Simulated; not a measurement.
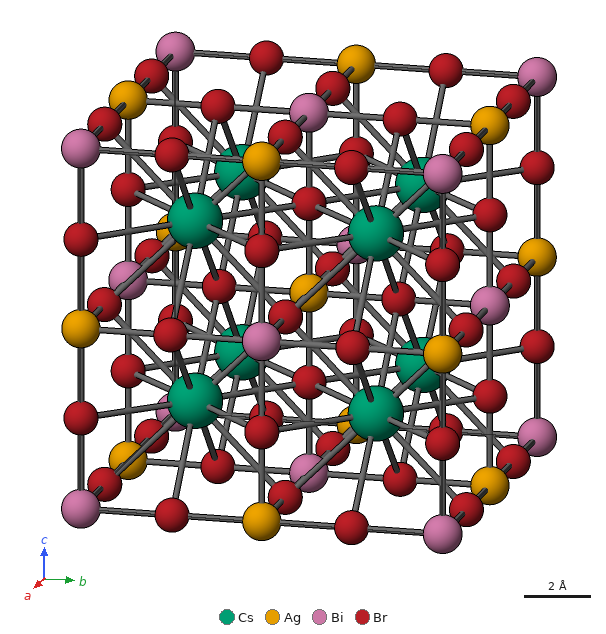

Ball-and-stick representation of a periodic structure, projected slightly off an axis. The wireframe shows the conventional unit cell.

The lattice constants are a = 11.346 Å, b = 11.346 Å, c = 11.346 Å, α = 90.00°, β = 90.00°, γ = 90.00°.

The composition is Cs$_{2}$AgBiBr$_{6}$.

Question: What lattice type does the structure have?

Answer: Face-centred cubic.

Question: Which atoms are bonded to Cs?

Answer: Twelve Br in a cuboctahedral arrangement at about 4.0 Å.

Question: What surrounds each Ag atom?

Answer: Each Ag has six Br in an octahedral arrangement at about 2.8 Å.

Question: Describe the bonded network.

Answer: The bonds build a three-dimensional framework.

The structure was taken from a measured structure from the Crystallography Open Database. Earlier steps of the study may have refined or changed the cell and positions. It was the input of a calculation with the program.

Run time: the PBE band structure behind this (10 atoms in its input) took 15 s on 2 threads of AMD EPYC 7R13 (Zen 3), with a peak memory of 1.2 GiB. The host was shared, so the time is rough. The program was a development build.
